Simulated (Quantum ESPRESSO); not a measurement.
System: Tc (space group P6_3/mmc).

Computed with Quantum ESPRESSO 7.5: plane-wave DFT, no spin polarisation; energies at scaled volumes of the given cell, shape and fractions fixed, counted from the fit's minimum, third-order Birch-Murnaghan fit. All runs: no spin polarisation.

- k mesh: 11×11×6
- occupations: Fermi–Dirac
- smearing width: 0.05 eV

Settings that differ: PBE: density cutoff 4570 eV, wave cutoff 1140 eV, potentials PseudoDojo-0.4.1-SR-PBE-standard; LDA: density cutoff 4790 eV, wave cutoff 1200 eV, potentials PseudoDojo-0.4.1-SR-LDA-standard; PBEsol: density cutoff 4570 eV, wave cutoff 1140 eV, potentials PseudoDojo-0.4.1-SR-PBEsol-standard.

Predict the pressure against volume, with one curve for each functional. The cases: PBE; LDA; PBEsol.

The fitted equilibrium volumes, smallest first, are LDA 13.785, PBEsol 14.018, PBE 14.453 Å³/atom. The fitted bulk moduli, smallest first, are PBE 298.7, PBEsol 326.3, LDA 342.2 GPa. For PBE, the pressure falls from 25.48 GPa at volume 13.44 Å³/atom to −12.78 GPa at 15.16 Å³/atom, and changes sign near 14.46 Å³/atom. For LDA, the pressure falls from 9.17 GPa at volume 13.44 Å³/atom to −26.22 GPa at 15.16 Å³/atom, and changes sign near 13.79 Å³/atom.

PBE:
```tsv
volume (Å³/atom)	pressure (GPa)
13.44	25.48
13.73	17.28
14.01	9.90
14.30	3.28
14.58	-2.67
14.87	-8.00
15.16	-12.78
```

LDA:
```tsv
volume (Å³/atom)	pressure (GPa)
13.44	9.17
13.73	1.48
14.01	-5.37
14.30	-11.50
14.58	-16.98
14.87	-21.87
15.16	-26.22
```

PBEsol:
```tsv
volume (Å³/atom)	pressure (GPa)
13.44	15.06
13.73	7.18
14.01	0.12
14.30	-6.19
14.58	-11.85
14.87	-16.89
15.16	-21.40
```

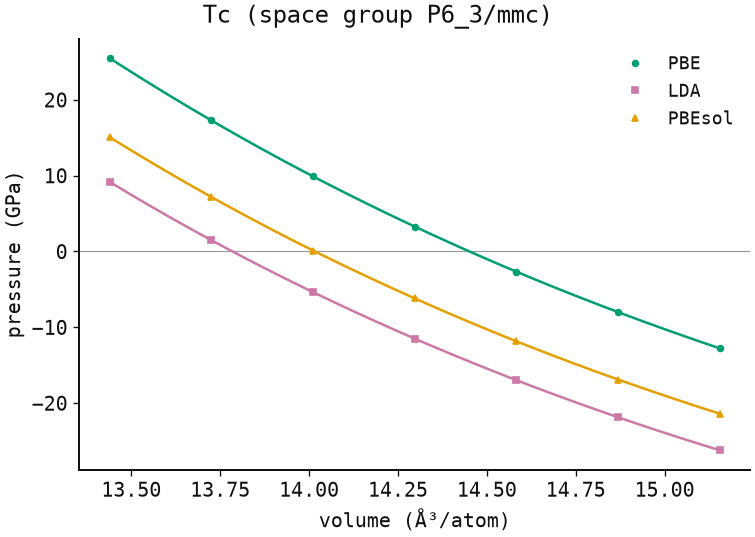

Caveats: the atomic fractions, and in a volume scan the shape, are frozen while scaling, which makes layered, chain and framework solids too stiff.

Wall times with 2 atoms in the input: PBEsol single point (7 runs), 30 to 33 s each; LDA single point (7 runs), 27 to 33 s each; PBE single point (7 runs), 27 to 34 s each; LDA equation of state, 3.5 min; PBEsol equation of state, 3.6 min; PBE equation of state, 3.6 min. They ran on one thread of Arm Neoverse V2. Launch command: `OMP_NUM_THREADS=1 pw.x -in pw.in > pw.out`. The times give a sense of scale, and aren't a controlled comparison. The hosts were shared with other jobs, which can slow a run.
